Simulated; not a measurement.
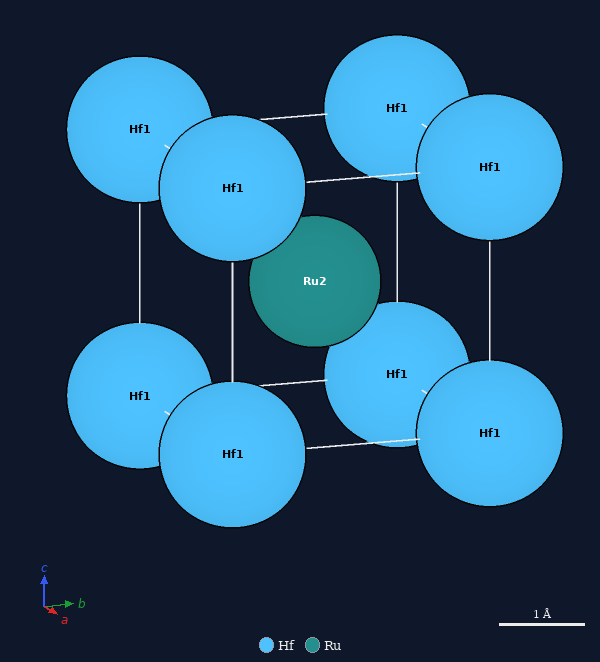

Reference structure: a symmetric starting cell of HfRu. A spheres-only model of the cell of the calculation, seen slightly off an axis.

These are results of DFT PBE, scalar-relativistic, plane waves, PAW, not measurements. Settings: plane-wave cutoff 420 eV; k-point mesh 12 × 12 × 12; occupations gaussian; smearing width 0.1 eV; no spin polarisation.

Change: The cell is strained by −7.1 % along [1 1 1] and +10.9 % across it (volume +14.2 %) and atoms are displaced by 0.14 Å relative to the cell: Hf1 0.14 Å along [−1 −1 −1], Ru2 0.14 Å along [1 1 1]. No relaxation follows. The starting cell wasn't computed here and needn't be at equilibrium, so the pressure needn't be due to the change alone.

Input file:
```yaml
crystal:
  lattice:
    - [3.382896, -0.1935, -0.1935]
    - [-0.1935, 3.382896, -0.1935]
    - [-0.1935, -0.1935, 3.382896]
  atoms:
    - { symbol: Hf, position: [-0.0268535009, -0.0268535009, -0.0268535009] }
    - { symbol: Ru, position: [0.5268535009, 0.5268535009, 0.5268535009] }
basis:
  ecutwfc: 420
kpoints:
  mp_grid: { grid: [12, 12, 12] }
hamiltonian:
  xc: pbe
scf:
  occupations: { method: gaussian, width: 0.1 }
output:
  forces: true
  stress: true
  eigenvalues: true
```

Command:
```bash
dft run input.yaml --threads 1 --pin off --max-ram 1331MiB --backend cpu --events-out ev --progress --plain --runs-dir out
```

What does the calculation give for the changed structure?

The pressure is −6.3 GPa (not all of it need come from the change, since the unchanged cell can be under pressure at this level too). The principal stresses (compression positive) are 17.0 GPa along [1 1 1] and −17.9 GPa across it. The largest forces, 2.8 eV/Å, act on Hf1 and Ru2; on Ru2 it points along [−1 −1 −1]. The forces point straight back along the displacements (cosine −1.00). Among the bonded contacts that change: Hf–Ru 2.793 → 2.316 to 3.136 Å. The space group (tolerance 0.01 Å) goes from Pm-3m (No. 221) to R3m (No. 160).

Drawn alike, the variant:

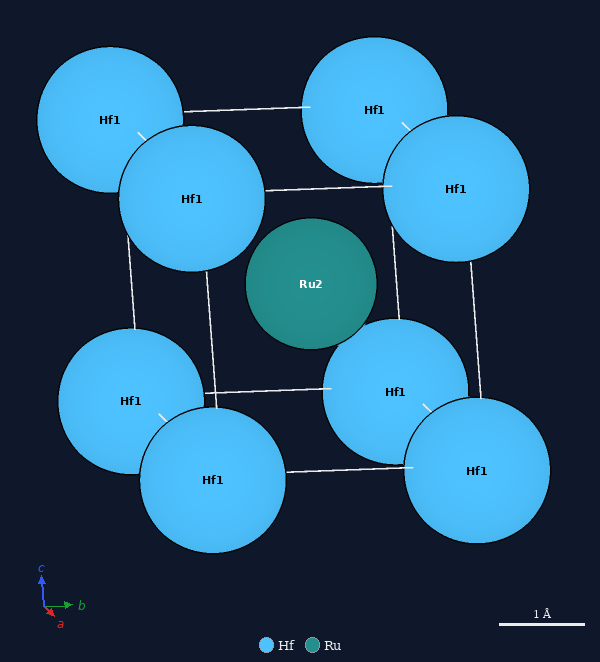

Run time: the PBE single point behind this (2 atoms in its input) took 28 s (wall time) on one thread (processor not recorded). The program was a development build.
